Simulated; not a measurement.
## Two runs on NiSi

System: NiSi (8 atoms in the cell).
Method of run A: DFT PBE, scalar-relativistic, plane waves, PAW, no spin polarisation.

The structure derives from an entry of the Crystallography Open Database. Text and figures count atoms from 1; the logs count them from 0 in places.

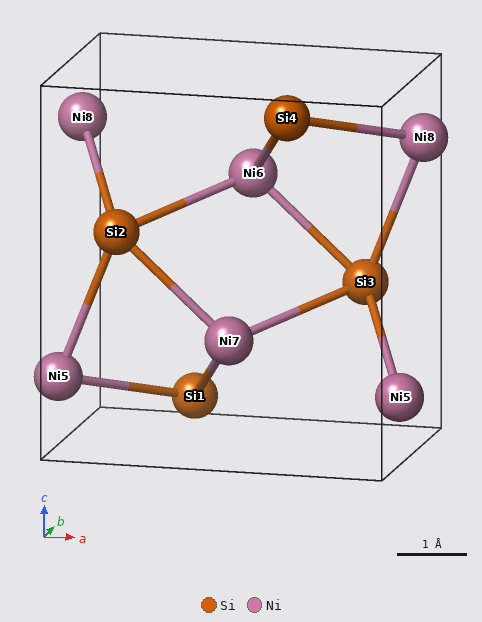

Fig. 1: The input geometry (ball-and-stick view of the cell of the calculation, seen slightly off an axis; atoms are numbered from 1 in the order of the input). An atom can appear more than once, as a periodic image. Near neighbours in the periodic cell (some may lie outside the picture): Si has 6 Ni at 2.29 to 2.43 Å; Ni has 6 Si at 2.29 to 2.43 Å.

**Input file, run A**
```yaml
crystal:
  lattice:
    - [5.1540864102, 0.0, 0.0]
    - [0.0, 3.4261223386, 0.0]
    - [0.0, 0.0, 5.6197139747]
  atoms:
    - { symbol: Si, position: [0.3212470398, 0.75, 0.084078129] }
    - { symbol: Si, position: [0.1787529602, 0.25, 0.584078129] }
    - { symbol: Si, position: [0.8212470398, 0.75, 0.415921871] }
    - { symbol: Si, position: [0.6787529602, 0.25, 0.915921871] }
    - { symbol: Ni, position: [0.0082175838, 0.25, 0.1884869323] }
    - { symbol: Ni, position: [0.4917824162, 0.75, 0.6884869323] }
    - { symbol: Ni, position: [0.5082175838, 0.25, 0.3115130677] }
    - { symbol: Ni, position: [0.9917824162, 0.75, 0.8115130677] }
basis:
  ecutwfc: 420
kpoints:
  mp_grid: { grid: [8, 12, 8] }
hamiltonian:
  xc: pbe
scf:
  occupations: { method: gaussian, width: 0.15 }
output:
  forces: true
  stress: true
  eigenvalues: true
```

Launched with:
```bash
dft run input.yaml --threads 2 --pin off --max-ram 5120MiB --backend cpu --events-out ev --progress --plain --runs-dir out
```

Hardware: 2 threads of AMD EPYC (Zen 3), 189 GiB of memory available, shared host.

**Output, shortened to warnings, some set-up lines, iterations and results (run A)**
```
Basis set: ecut = 420 eV, 1949 PW (Γ), exchange–correlation on 72×48×80 points (8 copies of the dense FFT grid, shifted against one another)
Symmetry: 8 space group operations
k-points: 175 of 768
Initial density: superposition of atomic densities (neutral atoms: chi_scale 0, normalization atom), corrected by the library's trained network
[...]
SCF iter   1: F=—  HF=-25906.147616 eV  |F-HF|=—  |Δ(HF+E_count)|=         —  Δρ=3.41e-3  dr2=2.74e-3  ethr=1.77e-3  ⟨swp⟩=7.1  Hψ=35771  notcnv=0
SCF iter   2: F=—  HF=-25906.147877 eV  |F-HF|=—  |Δ(HF+E_count)|=   2.61e-4  Δρ=1.98e-3  dr2=1.44e-3  ethr=3.12e-6  ⟨swp⟩=2.0  Hψ=18218  notcnv=0
SCF iter   3: F=—  HF=-25906.148032 eV  |F-HF|=—  |Δ(HF+E_count)|=   1.55e-4  Δρ=8.80e-4  dr2=4.32e-4  ethr=1.63e-6  ⟨swp⟩=2.0  Hψ=12558  notcnv=0
SCF iter   4: F=—  HF=-25906.147971 eV  |F-HF|=—  |Δ(HF+E_count)|=   6.03e-5  Δρ=2.68e-4  dr2=4.69e-5  ethr=4.91e-7  ⟨swp⟩=2.1  Hψ=11262  notcnv=0
SCF iter   5: F=—  HF=-25906.147958 eV  |F-HF|=—  |Δ(HF+E_count)|=   1.34e-5  Δρ=5.57e-5  dr2=3.22e-6  ethr=5.33e-8  ⟨swp⟩=2.4  Hψ=13461  notcnv=0
SCF iter   6: F=-25906.147957 eV  HF=-25906.147957 eV  |F-HF|=4.29e-9  |Δ(HF+E_count)|=   5.59e-7  Δρ=1.07e-5  dr2=9.38e-8  ethr=1.14e-10  ⟨swp⟩=8.5  Hψ=45692  notcnv=0
SCF 1 converged in 6 iterations: F = -25906.147957 eV  dr2 = 9.38e-8
SCF converged after 6 iterations
Free energy (F): -25906.147957 eV
Harris-Foulkes:  -25906.147957 eV  (|F-HF|=4.29e-9)
Internal energy: -25906.127072 eV  (E = F + TS)
E sigma→0 (E₀):  -25906.137515 eV
Entropy (-TS):   -0.020885 eV (-2.611 meV/atom)
Fermi energy:    14.262954 eV
--- Per-component energies (eV) ---
  E_band       = -1335.844471
  E_kinetic    = 1306.351621
  E_local      = -17988.137585  (includes V_loc(G=0)·N_el)
  E_nonlocal   = 2636.431437
  E_hartree    = 7727.446469
  E_xc         = -567.612709
  E_vxc        = -634.874920  (∫ρ·V_xc dr)
  E_paw        = -8568.781935  (= ΣΔE_a)
  E_vpaw       = -2110.531397  (= ΣTr[D̂ρ^β])
  E_aug_tail   = 0.002085  (compensation charges beyond the density's cutoff)
  E_ewald      = -10451.826456
  E_smearing   = -0.020885  (= −TS)
  E_closure    = -0.000000  (closes the sum)
  Σ components = -25906.147957   (vs F -25906.147957, Δ=0.00e0)
--- Forces (eV/Å), atoms counted from 1 ---
  atom   1  Si     0.00036504    -0.00000000     0.09787374
  atom   2  Si    -0.00036504    -0.00000000     0.09787374
  atom   3  Si     0.00036504     0.00000000    -0.09787374
  atom   4  Si    -0.00036504    -0.00000000    -0.09787374
  atom   5  Ni     0.00258270     0.00000000     0.05403989
  atom   6  Ni    -0.00258270     0.00000000     0.05403989
  atom   7  Ni     0.00258270     0.00000000    -0.05403989
  atom   8  Ni    -0.00258270     0.00000000    -0.05403989
  max |Σ_I F_I| component: 1.39e-17 eV/Å
--- Stress (GPa, compression-positive) ---
       -1.882979       0.000000       0.000000
        0.000000      -3.773610       0.000000
        0.000000       0.000000      -1.776165
  P = ⅓ Tr σ = -2.4776 GPa (-24.776 kbar)
```

Run B used a changed input.

**The two runs side by side**

| quantity | run A | run B |
| --- | --- | --- |
| outcome | converged | converged |
| free energy per atom (eV) | −3238.2685 | −3238.2684 |
| energy per atom, smearing taken to zero (eV) | −3238.2672 | −3238.2669 |
| gap on the mesh (eV) | 0.00 | 0.00 |
| pressure (GPa) | −2.48 | 2.75 |
| volume per atom (Å³) | 12.40 | 12.04 |
| largest force (eV/Å) | 0.098 | 0.100 |
| SCF iterations | 6 | 6 |
| irreducible k-points | 175 | 175 |
| plane waves at Γ | 1949 | 1885 |
| wall time (shared host) | 58 s | 57 s |

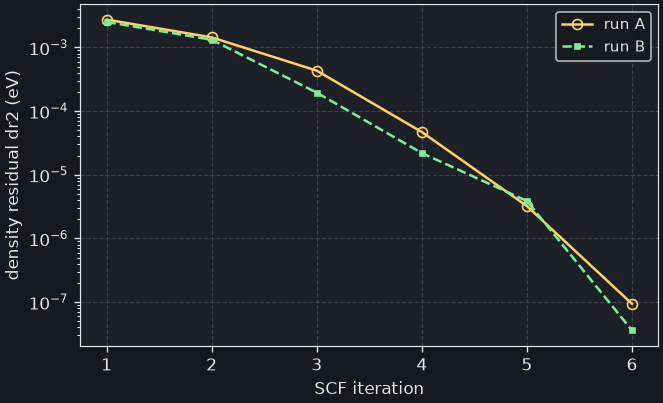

Fig. 2: Convergence of the two runs: density residual dr2 against the SCF iteration. Run A takes 6 iterations in all, and run B takes 6.

What was changed in the input?

The change (lines with − go, lines with + come):
```diff
-    - [0.0, 3.4261223386, 0.0]
+    - [0.0, 3.324857639, 0.0]
```

With the same functional and potentials, run B lies 0.11 meV per atom higher. The pressure goes from −2.48 to 2.75 GPa. The volume per atom goes from 12.40 to 12.04 Å³. The number of SCF iterations is the same. The plane waves at Γ go from 1949 to 1885.

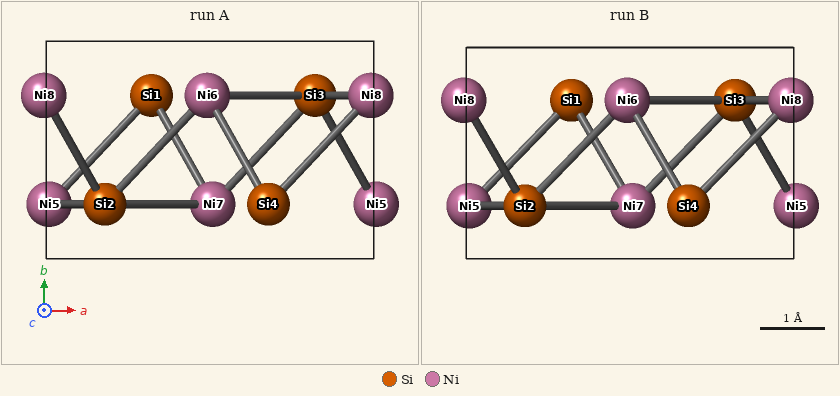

Fig. 3: The two input geometries at one scale (ball-and-stick view of the cell of the calculation, along the c axis). The atoms keep their places relative to the cell (all moves are under 0.005 Å). The drawn cell changes as follows: a stays at 5.154 Å, b 3.426 → 3.325 Å (−3.0 %), c stays at 5.620 Å; the volume changes by −3.0 %. Among the contacts that change: Si1–Ni7 2.345 → 2.308 Å, Si1–Ni5 2.425 → 2.390 Å.

**Output, shortened to warnings, some set-up lines, iterations and results (run B)**
```
Basis set: ecut = 420 eV, 1885 PW (Γ), exchange–correlation on 72×48×80 points (8 copies of the dense FFT grid, shifted against one another)
Symmetry: 8 space group operations
k-points: 175 of 768
Initial density: superposition of atomic densities (neutral atoms: chi_scale 0, normalization atom), corrected by the library's trained network
[...]
SCF iter   1: F=—  HF=-25906.146681 eV  |F-HF|=—  |Δ(HF+E_count)|=         —  Δρ=3.32e-3  dr2=2.52e-3  ethr=1.77e-3  ⟨swp⟩=7.1  Hψ=35806  notcnv=0
SCF iter   2: F=—  HF=-25906.146943 eV  |F-HF|=—  |Δ(HF+E_count)|=   2.63e-4  Δρ=1.93e-3  dr2=1.32e-3  ethr=2.86e-6  ⟨swp⟩=2.0  Hψ=18260  notcnv=0
SCF iter   3: F=—  HF=-25906.147076 eV  |F-HF|=—  |Δ(HF+E_count)|=   1.32e-4  Δρ=6.21e-4  dr2=1.95e-4  ethr=1.49e-6  ⟨swp⟩=2.5  Hψ=13170  notcnv=0
SCF iter   4: F=—  HF=-25906.147067 eV  |F-HF|=—  |Δ(HF+E_count)|=   8.97e-6  Δρ=1.71e-4  dr2=2.19e-5  ethr=2.22e-7  ⟨swp⟩=2.2  Hψ=12882  notcnv=0
SCF iter   5: F=—  HF=-25906.147065 eV  |F-HF|=—  |Δ(HF+E_count)|=   1.49e-6  Δρ=7.26e-5  dr2=3.87e-6  ethr=2.49e-8  ⟨swp⟩=2.6  Hψ=13612  notcnv=0
SCF iter   6: F=-25906.147065 eV  HF=-25906.147065 eV  |F-HF|=6.42e-9  |Δ(HF+E_count)|=   5.57e-7  Δρ=7.33e-6  dr2=3.58e-8  ethr=1.14e-10  ⟨swp⟩=8.5  Hψ=45865  notcnv=0
SCF 1 converged in 6 iterations: F = -25906.147065 eV  dr2 = 3.58e-8
SCF converged after 6 iterations
Free energy (F): -25906.147065 eV
Harris-Foulkes:  -25906.147065 eV  (|F-HF|=6.42e-9)
Internal energy: -25906.123812 eV  (E = F + TS)
E sigma→0 (E₀):  -25906.135438 eV
Entropy (-TS):   -0.023252 eV (-2.907 meV/atom)
Fermi energy:    14.856021 eV
--- Per-component energies (eV) ---
  E_band       = -1295.858187
  E_kinetic    = 1311.610776
  E_local      = -17807.097601  (includes V_loc(G=0)·N_el)
  E_nonlocal   = 2636.153517
  E_hartree    = 7655.287718
  E_xc         = -569.964488
  E_vxc        = -638.009589  (∫ρ·V_xc dr)
  E_paw        = -8568.169271  (= ΣΔE_a)
  E_vpaw       = -2109.098338  (= ΣTr[D̂ρ^β])
  E_aug_tail   = 0.002328  (compensation charges beyond the density's cutoff)
  E_ewald      = -10563.946791
  E_smearing   = -0.023252  (= −TS)
  E_closure    = -0.000000  (closes the sum)
  Σ components = -25906.147065   (vs F -25906.147065, Δ=0.00e0)
--- Forces (eV/Å), atoms counted from 1 ---
  atom   1  Si    -0.02479874     0.00000000    -0.09724273
  atom   2  Si     0.02479874     0.00000000    -0.09724273
  atom   3  Si    -0.02479874     0.00000000     0.09724273
  atom   4  Si     0.02479874     0.00000000     0.09724273
  atom   5  Ni    -0.00019068     0.00000000    -0.04920281
  atom   6  Ni     0.00019068     0.00000000    -0.04920281
  atom   7  Ni    -0.00019068     0.00000000     0.04920281
  atom   8  Ni     0.00019068     0.00000000     0.04920281
  max |Σ_I F_I| component: 1.73e-17 eV/Å
--- Stress (GPa, compression-positive) ---
        2.468469       0.000000       0.000000
        0.000000       3.950687       0.000000
        0.000000       0.000000       1.826783
  P = ⅓ Tr σ = 2.7486 GPa (27.486 kbar)
```

For both runs: The run has no spin polarisation, so a magnetic state may lie lower.
